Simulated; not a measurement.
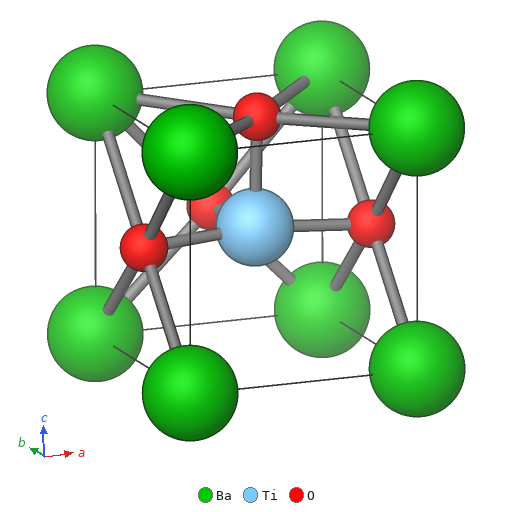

System: BaTiO₃, space group Amm2 (No. 38). The picture shows the cell.

Input of the run:
```
crystal:
  lattice:
    - [3.9496487483, 0.0, 0.0]
    - [0.0, 2.8283137472, 2.8393177394]
    - [0.0, -2.8283137472, 2.8393177394]
  atoms:
    - { symbol: Ba, position: [0.0, 0.0036852915, 0.0036852915] }
    - { symbol: Ti, position: [0.5, 0.5165361043, 0.5165361043] }
    - { symbol: O, position: [0.5, 0.9813991526, 0.4903055133] }
    - { symbol: O, position: [0.5, 0.4903055133, 0.9813991526] }
    - { symbol: O, position: [0.0, 0.4879739383, 0.4879739383] }
kpoints:
  mp_grid: { grid: [6, 6, 6] }
hamiltonian:
  xc: pbesol
scf:
  occupations: { method: fixed }
phonons:
  method: dfpt
  dielectric: true
  qpoints: [[0, 0, 0]]
  rigid_motions: translations
```

Command:
```bash
dft run input.yaml --threads 2 --pin off --max-ram 18432MiB --backend cpu --events-out ev --progress --plain --runs-dir out
```

How it was computed, with an electronic-structure code: Born effective charges by linear response at the zone centre, in units of the proton charge, Cartesian axes of the given cell; DFT, PBEsol, plane waves, PAW. Level: PBEsol, no spin polarisation.

- periodic directions: 3
- potentials: PAW
- wave cutoff: 420 eV
- k mesh: 6×6×6

What does the calculation give for the mean Born effective charge of each atom? The cases: Ba; Ti; O 1; O 2; O 3.

The largest in size is that of Ti, 6.37 e, and the charges add up to 0.00 e. O 3 is the most anisotropic: its diagonal components run from −5.56 to −2.00 e.

```csv
atom,mean Born effective charge (e),Born charge xx (e),Born charge zz (e)
Ba,2.80,2.757,2.799
Ti,6.37,6.931,5.708
O 1,-2.99,-2.066,-3.244
O 2,-2.99,-2.066,-3.244
O 3,-3.19,-5.556,-2.020
```

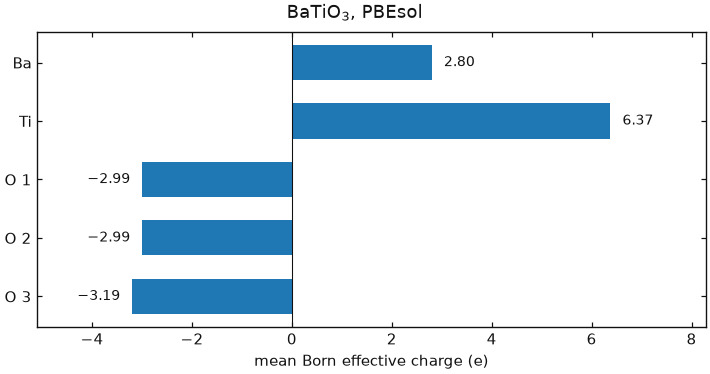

Time and hardware: the PBEsol phonon run behind this took 2.4 min (wall time) on 2 threads of AMD EPYC 7R13 (Zen 3), with a peak memory of 1.3 GiB. The host was shared, so the time is rough. The program was a development build.
